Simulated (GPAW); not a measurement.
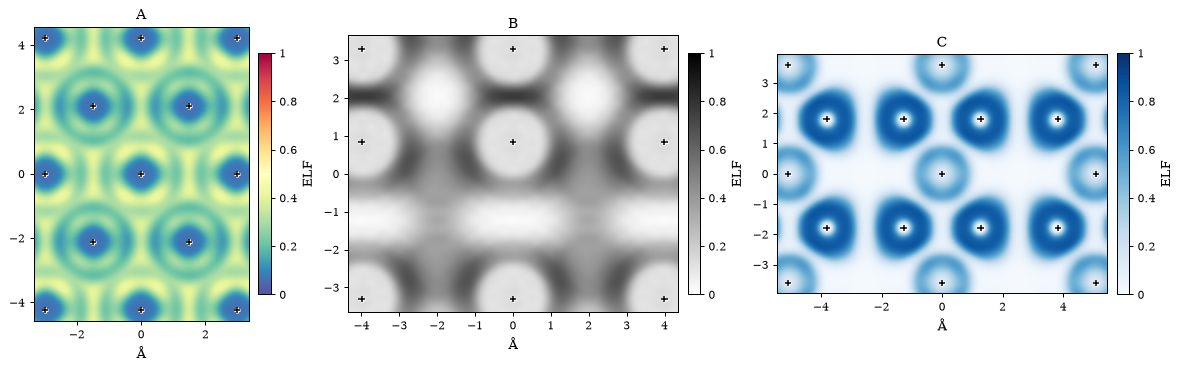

The electron localisation function of 3 systems, each on a plane through atoms (crosses mark nuclei in the plane).

Theory: GPAW 26.7.0, Kohn-Sham DFT of a periodic cell, PBE, GPAW PAW data sets (gpaw-data 1.2.1).

System 1: ZrO2, the (110) plane of the conventional cell. Space group Fm-3m; a cell that goes back to a database of computed crystals (as listed there, or changed since), not necessarily the ambient phase.

```xyz
12
Lattice="5.0901 0.0000 0.0000 0.0000 5.0901 0.0000 0.0000 0.0000 5.0901" Properties=species:S:1:pos:R:3 pbc="T T T"
Zr    0.0000    0.0000    0.0000
Zr    2.5451    2.5451    0.0000
Zr    2.5451    0.0000    2.5451
Zr    0.0000    2.5451    2.5451
O     3.8176    1.2725    1.2725
O     1.2725    3.8176    1.2725
O     1.2725    1.2725    3.8176
O     3.8176    3.8176    3.8176
O     1.2725    1.2725    1.2725
O     3.8176    3.8176    1.2725
O     3.8176    1.2725    3.8176
O     1.2725    3.8176    3.8176
```

System 2: Ge, the (100) plane of the conventional cell. Space group P6₃/mmc; a cell that goes back to a database of computed crystals (as listed there, or changed since), not necessarily the ambient phase; computed pressure about 3 GPa in this cell.

```yaml
crystal:
  lattice:
    - [3.99759, 0.00000, 0.00000]
    - [-1.99879, 3.46201, 0.00000]
    - [0.00000, 0.00000, 6.59938]
  atoms:
    - { symbol: Ge, position: [0.33333, 0.66667, 0.93710] }
    - { symbol: Ge, position: [0.66667, 0.33333, 0.43710] }
    - { symbol: Ge, position: [0.33333, 0.66667, 0.56290] }
    - { symbol: Ge, position: [0.66667, 0.33333, 0.06290] }
```

System 3: VRu, the (110) plane of the conventional cell. Space group Pm-3m; computed pressure about 5 GPa in this cell; spin-polarised.

Which map belongs to which system?

Panel A is system 3, VRu: the plane holds Ru and V. V–Ru (2.59 Å): the ELF is about 0.30 at the midpoint; no shared electron pair shows on this line. Panel B is system 2, Ge: the plane holds Ge. Ge–Ge (2.47 Å): the ELF peaks at about 0.75 between the atoms, as expected for a covalent bond. Panel C is system 1, ZrO2: the plane holds Zr and O. Zr–O (2.20 Å): the ELF peaks at about 0.85 in the valence shell of O, 0.6 Å from its nucleus, and drops to about 0.25 between the two atoms (no shared electron pair shows on this line).

Time and hardware: 3 timed runs behind this (PBE single point; inputs of 2 to 4 atoms) took 12 to 47 s of wall time each, on one thread of various AMD EPYC, Arm Neoverse and Intel Xeon processors. The hosts were shared with other jobs, which can slow a run.
